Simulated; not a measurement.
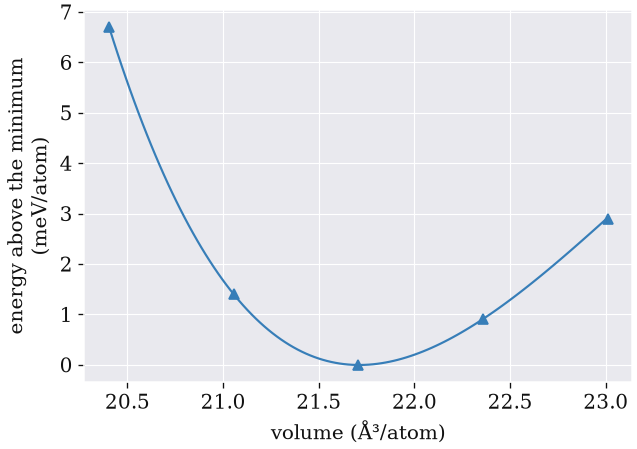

The figure shows the energy above the minimum against volume for MoSe₂, space group P6_3/mmc (No. 194).

Starting cell:
```xyz
6
Lattice="3.3199 0.0000 0.0000 -1.6600 2.8751 0.0000 0.0000 0.0000 13.6448" Properties=species:S:1:pos:R:3 pbc="T T T"
Mo    0.0000    1.9168    3.4112
Mo    1.6600    0.9584   10.2336
Se    0.0000    1.9168    8.5797
Se    1.6600    0.9584    1.7573
Se    0.0000    1.9168   11.8875
Se    1.6600    0.9584    5.0651
```

Calculation: third-order Birch-Murnaghan fit to density functional energies at scaled volumes of the given relaxed cell, shape and atoms relaxed at each volume (as far as symmetry leaves them free); energies count from the fitted minimum; plane waves with PAW datasets, Γ-centred k mesh. Level: r2SCAN, no spin polarisation.

wave cutoff 500 eV; k mesh 12×12×2; occupations Gaussian; smearing width 0.02 eV.

From this curve and the settings, what does the calculation give for the pressure and gap on the k mesh at the same points?

The pressure falls from 1.95 GPa at volume 20.405 Å³/atom to −0.54 GPa at 23.009 Å³/atom, and changes sign near 21.74 Å³/atom. The gap on the k mesh stays open and runs from 1.000 eV at volume 20.405 Å³/atom to 1.329 eV at 23.009 Å³/atom.

```csv
volume (Å³/atom),pressure (GPa),gap on the k mesh (eV)
20.405,1.95,1.000
21.056,0.75,1.107
21.707,0.02,1.214
22.358,-0.37,1.272
23.009,-0.54,1.329
```

Caveats: pressure derivative unusual.

Wall time of the runs with 6 atoms in the input, where recorded: r2SCAN cell relaxation, 67 s; r2SCAN fixed-volume relaxation (4 runs), 74 to 85 s each. They ran on 2 threads of Arm Neoverse V2. Launch command: `dft run input.yaml --threads 2 --pin off --max-ram 5120MiB --backend cpu --events-out ev --progress --plain --runs-dir out`. This isn't a like-for-like benchmark. The hosts were shared with other jobs. The program was a development build.
